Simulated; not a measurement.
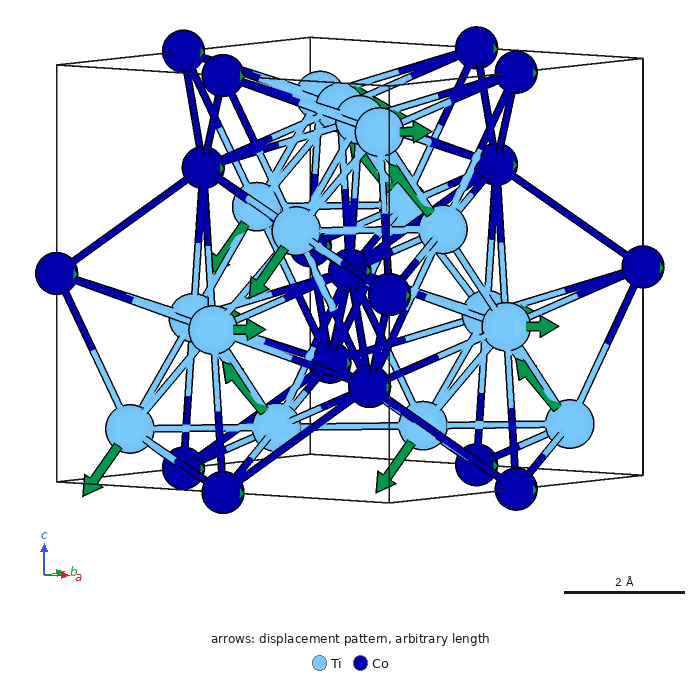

One vibrational mode of solid Ti$_{2}$Co at the zone centre. The green arrows are the displacements of the atoms (eigenvector over the root of the mass), of arbitrary overall length and sign. The picture is a ball-and-stick view of the conventional cell (4 times the calculation's cell), seen from a free direction. Lengths and directions refer to the drawn axes.

All numbers below come from DFT PBEsol, scalar-relativistic, plane waves, PAW.

The input:
```yaml
crystal:
  lattice:
    - [0.0, 3.489513075, 3.489513075]
    - [3.489513075, 0.0, 3.489513075]
    - [3.489513075, 3.489513075, 0.0]
  atoms:
    - { symbol: Ti, position: [0.125, 0.125, 0.125] }
    - { symbol: Ti, position: [0.625, 0.125, 0.125] }
    - { symbol: Ti, position: [0.125, 0.125, 0.625] }
    - { symbol: Ti, position: [0.125, 0.625, 0.125] }
    - { symbol: Co, position: [0.5, 0.5, 0.5], spin: 1.11 }
    - { symbol: Co, position: [0.75, 0.75, 0.75], spin: 1.11 }
basis:
  ecutwfc: 420
kpoints:
  mp_grid: { grid: [12, 12, 12] }
hamiltonian:
  xc: pbesol
scf:
  occupations: { method: gaussian, width: 0.15 }
output:
  eigenvalues: true
  populations: true
magnetization:
  spin_polarized: true
phonons:
  method: fd
  supercell: [1, 1, 1]
  amplitude: 0.02
  eigenvectors: true
  dielectric: false
```

Run as
```bash
dft run input.yaml --threads 2 --pin off --max-ram 5120MiB --backend cpu --events-out ev --progress --plain --runs-dir out
```

Q: Give the symmetry, activity and frequency of this mode.

A: This is the T₁u mode (triply degenerate; one member of the set is drawn) at 265 cm⁻¹, optical level 5 of 6, counted from below (2 lower levels are imaginary, so the structure is unstable), infrared-active by symmetry. The kinetic energy is shared as Ti 99 %, Co 1 %. In this calculation the crystal has no gap, so free carriers would screen its infrared response.

The PBEsol phonon run behind this took 4.7 min (wall time) on 2 threads of Intel Xeon 6975P-C (Granite Rapids), with a peak memory of 2.8 GiB. The host was shared with other jobs. The program was a development build.
